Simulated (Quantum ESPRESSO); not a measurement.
Pd: band-structure run (part 2 of 2)

The same run, continued: Pd (1 atom in the cell); Kohn-Sham DFT of a periodic cell, PBEsol, GBRV 1.5 PBEsol, no spin polarisation (Quantum ESPRESSO 7.5); cutoff 612.26 eV, 12×12×12 k-mesh, fermi-dirac of 0.05 eV. The structure derives from an entry of the Crystallography Open Database.

Geometry of the input (Å; fractional positions):
```
0.0000  1.9465  1.9465
1.9465  0.0000  1.9465
1.9465  1.9465  0.0000
Pd 0.0000  0.0000  0.0000
```

Output, continued
```
   -31.4613 -31.1315 -31.1315  13.2572  15.7143  15.7143  18.3661  18.3661
    18.4700  27.2037  35.8592  40.5777  40.5777  45.5593

          k =-0.3536-0.3536 0.3536 (   502 PWs)   bands (ev):

   -31.4883 -31.1355 -31.1355  13.2130  15.6565  15.6565  18.5387  18.5387
    19.4814  25.8346  35.6067  40.1320  40.1320  45.7143

          k = 0.1179 0.0000-0.0000 (   532 PWs)   bands (ev):

   -31.1037 -31.0867 -31.0867  11.6405  15.5149  15.8505  15.8505  17.1457
    17.4065  36.7112  39.9243  40.7769  40.7769  47.9927

          k = 0.1768 0.0589-0.0589 (   517 PWs)   bands (ev):

   -31.1606 -31.0997 -31.0942  12.1860  15.3186  16.0326  16.0411  16.9986
    17.4756  36.8484  37.9208  40.4696  41.4226  46.1148

          k = 0.2357 0.1179-0.1179 (   511 PWs)   bands (ev):

   -31.2533 -31.1157 -31.1069  12.9821  15.2509  16.0544  16.1560  17.2081
    17.6712  34.3443  37.5274  40.1862  42.2736  44.8009

          k = 0.2946 0.1768-0.1768 (   508 PWs)   bands (ev):

   -31.3537 -31.1304 -31.1239  13.4498  15.7954  15.8608  16.0775  17.9666
    18.0609  31.1707  36.8896  39.7129  41.8498  45.2062

          k = 0.3536 0.2357-0.2357 (   506 PWs)   bands (ev):

   -31.4352 -31.1406 -31.1400  13.4482  15.6233  15.9225  16.8596  18.4322
    19.1843  28.1338  36.1396  39.2762  40.3631  46.1378

          k =-0.2946-0.4125 0.4125 (   506 PWs)   bands (ev):

   -31.4766 -31.1525 -31.1419  13.3846  15.5257  15.8147  17.5298  18.5501
    20.4787  26.0099  35.7193  39.1845  39.3551  46.2400

          k =-0.2357-0.3536 0.3536 (   508 PWs)   bands (ev):

   -31.4677 -31.1562 -31.1356  13.4071  15.5663  15.8131  17.5052  18.3194
    20.2093  26.5371  35.7410  38.7585  40.2540  46.0239

          k =-0.1768-0.2946 0.2946 (   508 PWs)   bands (ev):

   -31.4107 -31.1507 -31.1227  13.4896  15.7149  15.9250  16.6855  17.8236
    19.0563  29.1206  36.1604  39.1467  41.9882  44.9447

          k =-0.1179-0.2357 0.2357 (   510 PWs)   bands (ev):

   -31.3206 -31.1370 -31.1067  13.3841  15.5688  15.9842  16.0933  17.2723
    18.2118  32.2456  36.7680  40.1387  43.3860  44.3157

          k =-0.0589-0.1768 0.1768 (   517 PWs)   bands (ev):

   -31.2216 -31.1182 -31.0918  12.7215  15.2865  16.0565  16.1146  16.9895
    17.6566  35.3259  37.1637  40.6691  43.2457  43.6519

          k =-0.0000-0.1179 0.1179 (   519 PWs)   bands (ev):

   -31.1422 -31.0975 -31.0822  11.9574  15.4511  15.9062  15.9472  17.1061
    17.4048  36.8311  38.1285  40.5805  42.3976  45.2888

          k = 0.2357 0.0000-0.0000 (   516 PWs)   bands (ev):

   -31.1775 -31.1150 -31.1150  12.5518  15.0446  16.2978  16.2978  16.7282
    17.6116  37.5537  38.4053  39.2530  39.2530  46.4791

          k = 0.2946 0.0589-0.0589 (   514 PWs)   bands (ev):

   -31.2442 -31.1332 -31.1305  13.2099  14.8029  16.2224  16.5357  17.0654
    17.7963  35.7922  37.8216  38.3038  39.7783  44.6886

          k = 0.3536 0.1179-0.1179 (   517 PWs)   bands (ev):

   -31.3287 -31.1501 -31.1491  13.7547  14.8834  15.8832  16.5521  18.1381
    18.1498  32.5773  37.1122  37.6075  39.9274  45.2742

          k = 0.4125 0.1768-0.1768 (   510 PWs)   bands (ev):

   -31.4029 -31.1741 -31.1587  13.8096  15.2738  15.8608  16.4141  18.4957
    19.7200  29.3526  36.0954  37.2949  39.1231  47.6550

          k =-0.2357-0.4714 0.4714 (   508 PWs)   bands (ev):

   -31.4471 -31.1963 -31.1594  13.7771  15.2190  16.2682  16.3921  18.5820
    21.5795  26.6217  35.1992  37.6005  38.2248  47.4255

          k =-0.1768-0.4125 0.4125 (   510 PWs)   bands (ev):

   -31.4507 -31.2099 -31.1510  13.8286  15.2264  16.1993  16.5965  18.3110
    22.1312  26.1110  34.5698  37.8059  38.6792  46.7368

          k =-0.1179-0.3536 0.3536 (   507 PWs)   bands (ev):

   -31.4145 -31.2095 -31.1357  13.9649  15.3760  16.1884  16.2449  17.7650
    20.7230  28.5185  34.3298  38.0839  40.4740  45.1225

          k =-0.0589-0.2946 0.2946 (   509 PWs)   bands (ev):

   -31.3507 -31.1924 -31.1176  14.0404  15.2602  15.7685  16.4047  17.1225
    19.3945  31.6035  34.5055  39.0951  42.6699  43.0622

          k = 0.0000-0.2357 0.2357 (   513 PWs)   bands (ev):

   -31.2802 -31.1590 -31.1015  13.5102  15.0520  15.9804  16.4822  16.7211
    18.3670  34.3838  35.2667  40.8108  41.2884  44.2629

          k = 0.3536 0.0000 0.0000 (   504 PWs)   bands (ev):

   -31.2761 -31.1536 -31.1536  13.5237  14.4563  16.7145  16.9902  16.9902
    17.9015  36.8068  36.8068  37.0747  38.5599  42.2128

          k = 0.4125 0.0589-0.0589 (   506 PWs)   bands (ev):

   -31.3349 -31.1757 -31.1717  13.7925  14.2552  16.5715  17.2007  18.1417
    18.1796  34.0411  35.7597  36.1630  39.3002  42.0421

          k = 0.4714 0.1179-0.1179 (   505 PWs)   bands (ev):

   -31.3891 -31.2065 -31.1825  13.8586  14.4016  16.3326  17.1153  18.5347
    19.9738  30.8092  34.6844  35.2966  39.1633  44.3302

          k =-0.1768-0.5303 0.5303 (   510 PWs)   bands (ev):

   -31.4191 -31.2429 -31.1832  13.9048  14.6935  16.1710  16.9480  18.6286
    22.2184  27.7871  33.3045  35.5806  38.7034  47.2880

          k =-0.1179-0.4714 0.4714 (   512 PWs)   bands (ev):

   -31.4181 -31.2744 -31.1736  14.0924  14.9154  16.0288  16.8050  18.3540
    24.0499  25.9581  32.1778  36.6701  38.3345  48.4694

          k =-0.0589-0.4125 0.4125 (   511 PWs)   bands (ev):

   -31.3951 -31.2836 -31.1562  14.3995  15.1049  15.6932  16.7274  17.8204
    22.5575  28.2388  31.4743  38.2645  38.4321  46.3313

          k = 0.0000-0.3536 0.3536 (   512 PWs)   bands (ev):

   -31.3723 -31.2518 -31.1357  14.6282  15.0763  15.4704  16.6735  17.2761
    20.8549  31.2106  31.4482  38.5517  40.5722  44.3271

          k = 0.4714 0.0000-0.0000 (   500 PWs)   bands (ev):

   -31.3723 -31.1922 -31.1922  13.6169  13.9186  17.8145  17.8145  18.1471
    18.2034  34.3625  34.3625  34.4936  39.4099  40.1968

          k = 0.5303 0.0589-0.0589 (   500 PWs)   bands (ev):

   -31.4102 -31.2161 -31.2050  13.5566  13.8053  17.5622  17.8840  18.5325
    20.0102  32.1770  32.8411  33.6206  39.6623  41.2711

          k =-0.1179-0.5893 0.5893 (   503 PWs)   bands (ev):

   -31.4244 -31.2553 -31.2069  13.6148  13.9942  17.0885  17.7163  18.6845
    22.3491  29.3566  31.3484  33.7244  39.4345  43.9666

          k =-0.0589-0.5303 0.5303 (   504 PWs)   bands (ev):

   -31.4052 -31.3054 -31.1973  13.8206  14.4076  16.5052  17.4944  18.4610
    24.9319  26.8035  30.1125  34.7074  39.0464  47.1690

          k =-0.0000-0.4714 0.4714 (   506 PWs)   bands (ev):

   -31.3561 -31.3542 -31.1788  14.1645  14.9020  15.8608  17.1880  18.0701
    24.5259  27.4867  29.5824  36.3826  38.6331  48.3564

          k = 0.5893 0.0000-0.0000 (   496 PWs)   bands (ev):

   -31.4412 -31.2203 -31.2203  13.2894  13.5516  18.4328  18.5448  18.5448
    20.4351  31.0934  32.5601  32.5601  39.9442  40.0095

          k =-0.0589-0.6482 0.6482 (   498 PWs)   bands (ev):

   -31.4526 -31.2396 -31.2242  13.2800  13.5562  18.2467  18.3279  18.7639
    22.0863  29.7693  31.1259  32.3824  39.9390  41.2600

          k = 0.0000-0.5893 0.5893 (   496 PWs)   bands (ev):

   -31.4352 -31.2751 -31.2158  13.4848  13.8579  17.4245  18.0458  18.6441
    23.9271  28.6941  29.4898  33.1652  39.6122  43.9211

          k =-0.7071 0.0000 0.0000 (   492 PWs)   bands (ev):

   -31.4660 -31.2306 -31.2306  13.1363  13.4221  18.5187  18.8512  18.8512
    21.8255  29.2869  31.8830  31.8830  40.0930  40.1233

          k = 0.2357 0.1179 0.0000 (   517 PWs)   bands (ev):

   -31.2148 -31.1268 -31.1017  12.8163  15.0805  16.1166  16.3031  16.8920
    17.7152  36.3699  36.7426  40.0479  41.0558  45.4156

          k = 0.2946 0.1768-0.0589 (   512 PWs)   bands (ev):

   -31.2956 -31.1540 -31.1144  13.5704  15.0218  15.9004  16.4506  17.1739
    18.3093  33.5611  36.2084  39.4466  41.2380  45.4800

          k = 0.3536 0.2357-0.1179 (   511 PWs)   bands (ev):

   -31.3788 -31.1742 -31.1310  13.8139  15.5954  15.6268  16.3365  17.8076
    19.3078  30.3637  35.7796  38.1058  41.2429  45.0935

          k =-0.2946-0.4125 0.5303 (   509 PWs)   bands (ev):

   -31.4400 -31.1858 -31.1454  13.7336  15.3653  16.1205  16.5137  18.3012
    20.7514  27.4178  35.5289  37.2745  40.0430  45.7737

          k =-0.2357-0.3536 0.4714 (   508 PWs)   bands (ev):

   -31.4623 -31.1894 -31.1512  13.6859  15.2810  16.0899  16.8292  18.4614
    21.8306  25.8259  35.4648  37.0202  39.4424  46.0331

          k = 0.3536 0.1179 0.0000 (   511 PWs)   bands (ev):

   -31.2997 -31.1669 -31.1408  13.7613  14.5601  16.0413  16.9846  17.3280
    18.2944  34.8071  35.4542  37.9833  39.9733  43.8205

          k = 0.4125 0.1768-0.0589 (   510 PWs)   bands (ev):

   -31.3615 -31.1980 -31.1557  14.0766  14.6606  15.7662  17.0151  17.9046
    19.4590  31.8246  34.6976  36.4897  40.5902  44.5103

          k =-0.2357-0.4714 0.5893 (   504 PWs)   bands (ev):

   -31.4098 -31.2235 -31.1690  14.0550  14.9603  15.7451  16.8310  18.3705
    21.2171  28.6764  34.5995  35.1495  40.1424  45.9146

          k =-0.1768-0.4125 0.5303 (   507 PWs)   bands (ev):

   -31.4312 -31.2430 -31.1719  14.1000  14.9382  16.0333  16.6446  18.4488
    23.1715  26.1690  33.9499  35.1442  39.7851  46.2307

          k =-0.1179-0.3536 0.4714 (   505 PWs)   bands (ev):

   -31.4214 -31.2506 -31.1627  14.2320  14.9782  15.9448  16.6196  18.1865
    22.6591  27.0013  33.1914  36.0108  40.1795  45.6156

          k =-0.0589-0.2946 0.4125 (   510 PWs)   bands (ev):

   -31.3870 -31.2383 -31.1459  14.3984  15.2078  15.3476  16.7726  17.6607
    20.9005  29.8939  32.9321  37.0679  41.4789  44.1536

          k = 0.0000-0.2357 0.3536 (   507 PWs)   bands (ev):

   -31.3417 -31.2028 -31.1277  14.3104  14.8206  15.5701  16.9544  17.0249
    19.4415  32.7566  33.4809  38.3022  42.1468  43.5988

          k = 0.4714 0.1179-0.0000 (   505 PWs)   bands (ev):

   -31.3775 -31.2067 -31.1847  13.8574  14.0729  16.6104  17.8080  18.0018
    19.5191  33.1264  33.4779  34.6116  40.3322  41.9709

          k =-0.1768-0.5303 0.6482 (   505 PWs)   bands (ev):

   -31.4059 -31.2416 -31.1968  13.8939  14.2135  16.3679  17.6386  18.4275
    21.4544  30.2194  32.9812  33.2083  40.5397  44.0107

          k =-0.1179-0.4714 0.5893 (   502 PWs)   bands (ev):

   -31.4082 -31.2824 -31.1977  14.0088  14.5352  16.0844  17.3267  18.5355
    23.8254  27.3874  31.6746  33.6546  40.2986  46.5896

          k =-0.0589-0.4125 0.5303 (   510 PWs)   bands (ev):

   -31.3863 -31.3167 -31.1861  14.2893  14.8384  15.7074  17.1012  18.2791
    24.6978  26.7884  30.6031  34.7210  40.3203  46.5780

          k =-0.0000-0.3536 0.4714 (   509 PWs)   bands (ev):

   -31.3793 -31.3005 -31.1665  14.6796  15.0642  15.1751  17.0247  17.8498
    22.6973  29.5282  30.1856  35.9699  40.8532  45.1384

          k =-0.1179-0.5893 0.7071 (   498 PWs)   bands (ev):

   -31.4313 -31.2359 -31.2186  13.5094  13.7368  17.4466  18.2842  18.5423
    21.6043  31.0228  31.8546  31.8900  40.6375  41.5843

          k =-0.0589-0.5303 0.6482 (   499 PWs)   bands (ev):

   -31.4259 -31.2717 -31.2206  13.6419  13.9624  16.9783  17.9174  18.7161
    23.7427  29.1139  30.0583  32.2190  40.7095  44.0214

          k =-0.0000-0.4714 0.5893 (   499 PWs)   bands (ev):

   -31.3934 -31.3184 -31.2077  13.9178  14.4232  16.2951  17.5219  18.5427
    25.8419  26.8615  29.3694  33.3033  40.4941  47.2650

          k =-0.7071 0.1179-0.0000 (   494 PWs)   bands (ev):

   -31.4504 -31.2465 -31.2313  13.3494  13.6178  17.8880  18.2579  18.8518
    23.0189  29.2190  31.2247  31.2865  40.7474  41.6091

          k =-0.2357-0.4714 0.7071 (   507 PWs)   bands (ev):

   -31.3844 -31.2465 -31.1713  14.4785  14.5167  15.5016  17.4931  17.8024
    21.0923  31.3767  31.6303  35.0388  42.3978  43.4692

          k =-0.1768-0.4125 0.6482 (   501 PWs)   bands (ev):

   -31.3953 -31.2826 -31.1879  14.4722  14.7320  15.4257  17.2222  18.2698
    23.0748  28.4487  31.6939  33.7067  42.1064  44.6174

          k =-0.1179-0.3536 0.5893 (   510 PWs)   bands (ev):

   -31.3980 -31.2961 -31.1950  14.5551  14.6311  15.5621  17.0480  18.4495
    24.9683  26.1728  32.2590  32.7616  41.7685  45.3207

          k =-0.1179-0.4714 0.7071 (   503 PWs)   bands (ev):

   -31.4038 -31.2783 -31.2142  14.0512  14.2841  16.0847  17.6879  18.5359
    23.4081  30.1566  30.2782  31.7241  42.4170  44.2791

          k =-0.0589-0.4125 0.6482 (   506 PWs)   bands (ev):

   -31.3811 -31.3184 -31.2206  14.1818  14.6569  15.6858  17.3418  18.6981
    25.7061  27.5349  30.1051  31.3172  42.8013  45.7762

          k = 0.0000-0.3536 0.5893 (   509 PWs)   bands (ev):

   -31.3639 -31.3361 -31.2091  14.3846  15.0500  15.1633  17.2300  18.5302
    25.1581  28.0330  29.6016  32.3807  42.9737  44.9692

          k =-0.7071 0.2357 0.0000 (   506 PWs)   bands (ev):

   -31.4077 -31.2900 -31.2329  13.8678  14.1988  16.4178  17.6345  18.8527
    25.1532  29.0567  29.5758  30.4648  42.4125  44.9764

          k =-0.7071 0.3536 0.0000 (   516 PWs)   bands (ev):

   -31.3490 -31.3490 -31.2337  14.2082  15.1464  15.1464  17.2370  18.8532
    27.4367  27.4367  28.9579  30.1730  44.8671  44.8671

     the Fermi energy is    18.5415 ev

!    total energy              =    -198.64081160 Ry
     estimated scf accuracy    <          1.8E-13 Ry
     smearing contrib. (-TS)   =      -0.00143907 Ry
     internal energy E=F+TS    =    -198.63937252 Ry

     The total energy is F=E-TS. E is the sum of the following terms:
     one-electron contribution =     -43.26654355 Ry
     hartree contribution      =      35.30637582 Ry
     xc contribution           =     -31.13428871 Ry
     ewald contribution        =    -159.54491609 Ry

     convergence has been achieved in   9 iterations

     negative rho (up, down):  7.779E-02 0.000E+00

     Forces acting on atoms (cartesian axes, Ry/au):

     atom    1 type  1   force =     0.00000000    0.00000000    0.00000000

     Total force =     0.000000     Total SCF correction =     0.000000

     Computing stress (Cartesian axis) and pressure

     negative rho (up, down):  7.779E-02 0.000E+00
          total   stress  (Ry/bohr**3)                   (kbar)     P=      -24.30
  -0.00016521  -0.00000000  -0.00000000          -24.30       -0.00       -0.00
  -0.00000000  -0.00016521  -0.00000000           -0.00      -24.30       -0.00
  -0.00000000  -0.00000000  -0.00016521           -0.00       -0.00      -24.30

=------------------------------------------------------------------------------=
   JOB DONE.
=------------------------------------------------------------------------------=
```

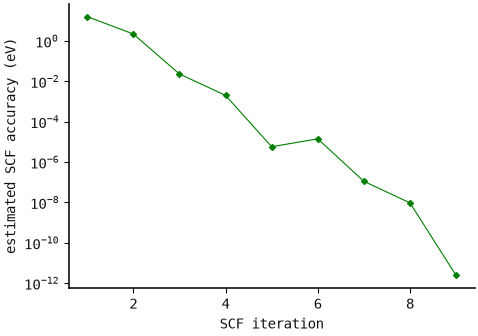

Figure 1. Convergence of the self-consistent field: estimated SCF accuracy against the iteration. The field takes 9 iterations in all.

Summary

| quantity | value |
| --- | --- |
| outcome | converged |
| space group (tolerance 0.01 Å) | Fm-3m (225) |
| electrons treated | 16 |
| free energy | −2702.6459 eV |
| Fermi energy | 18.542 eV |
| gap on the k-point mesh | none (metallic) |
| pressure | −2.43 GPa |
| largest force (length of the vector) | under 0.001 eV/Å |
| wall time | 13 s (CPU time 26 s) |
| peak memory | 0.18 GiB |

Notes

Notes on the run: negative rho.

Hardware used: 2 MPI ranks of Arm Neoverse N1. The host was shared with other jobs.
